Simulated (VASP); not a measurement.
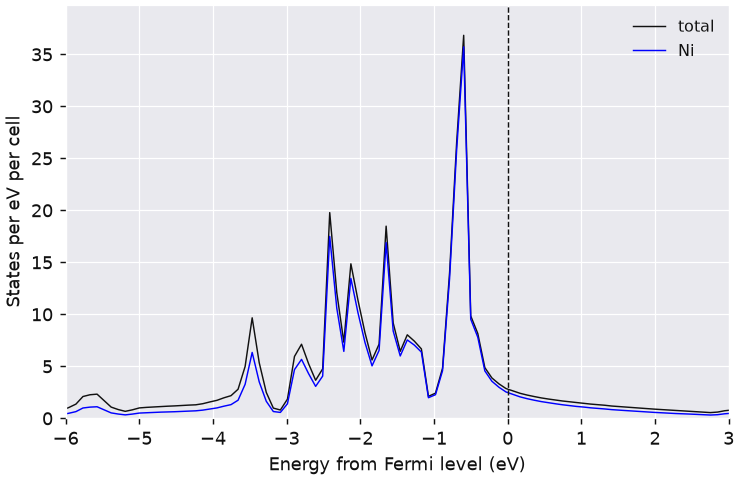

Density of states. Energies are counted from the Fermi level. The partial curves are projected inside the PAW spheres; the rest of the total lies in parts that aren't drawn and between the spheres.

The VASP input:

POSCAR:
```
Ni3Sn
1.0
    0.0000000000      2.9689696270      2.9689696270
    2.9689696270      0.0000000000      2.9689696270
    2.9689696270      2.9689696270      0.0000000000
Ni Sn
3 1
Direct
    0.5000000000      0.5000000000      0.5000000000
    0.2500000000      0.2500000000      0.2500000000
    0.7500000000      0.7500000000      0.7500000000
    0.0000000000      0.0000000000      0.0000000000
```

INCAR.step1:
```
SYSTEM = Ni3Sn
PREC = Accurate
ENCUT = 520
EDIFF = 1E-6
ISMEAR = 0
SIGMA = 0.1
LREAL = .FALSE.
LASPH = .TRUE.
NELM = 100
ALGO = Normal
ISIF = 2
LWAVE = .FALSE.
LCHARG = .TRUE.
LMAXMIX = 4
GGA = PE
NBANDS = 30
```

KPOINTS.step1:
```
Automatic mesh
0
G
  12 12 12
  0 0 0
```

INCAR.step2:
```
SYSTEM = Ni3Sn
PREC = Accurate
ENCUT = 520
EDIFF = 1E-6
ISMEAR = -5
SIGMA = 0.1
LREAL = .FALSE.
LASPH = .TRUE.
NELM = 100
ALGO = Normal
ISIF = 2
LWAVE = .FALSE.
LCHARG = .FALSE.
LMAXMIX = 4
GGA = PE
LORBIT = 11
NEDOS = 1001
ICHARG = 11
```

KPOINTS.step2:
```
Automatic mesh
0
G
  18 18 18
  0 0 0
```

System: Ni3Sn, space group Fm-3m (No. 225), 4 atoms in the primitive cell.

Level of theory: PBE, VASP PAW PBE potentials, release 64 (Ni, Sn_d), no spin polarisation, no spin-orbit coupling, 12×12×12 k mesh in the self-consistent step, 520 eV cutoff, Gaussian smearing of 0.1 eV; code VASP 6.6.1.

Metal or insulator, and how many states lie at the Fermi level?

Answer. It is a metal. The density of states is about 2.8 per eV and cell at the Fermi level (mean within 0.1 eV) and changes fast nearby: within 0.3 eV it runs from 2.2 to 4.8 per eV and cell.

What carries the states at the Fermi level?

Answer. By projected weight, the states within 0.3 eV of the Fermi level are Ni almost alone (inside the spheres).

Where is the tallest peak in the window, and which states make it?

Answer. The tallest peak in the window is at −0.6 eV; by projected weight it is Ni almost alone (inside the spheres).

The density of states was taken on a 18×18×18 mesh with the tetrahedron method. Spin-orbit coupling is left out, which matters for Sn. The cell was derived from a database entry in an earlier step, so it needn't be the measured one.

Timing: the VASP run behind this (4 atoms in its input) took 2.5 min of wall time on one MPI rank of AMD EPYC 9R45 (Zen 5). Launch command: `mpirun -np 1 vasp_std > vasp.out`. The host was shared, so the time is rough.
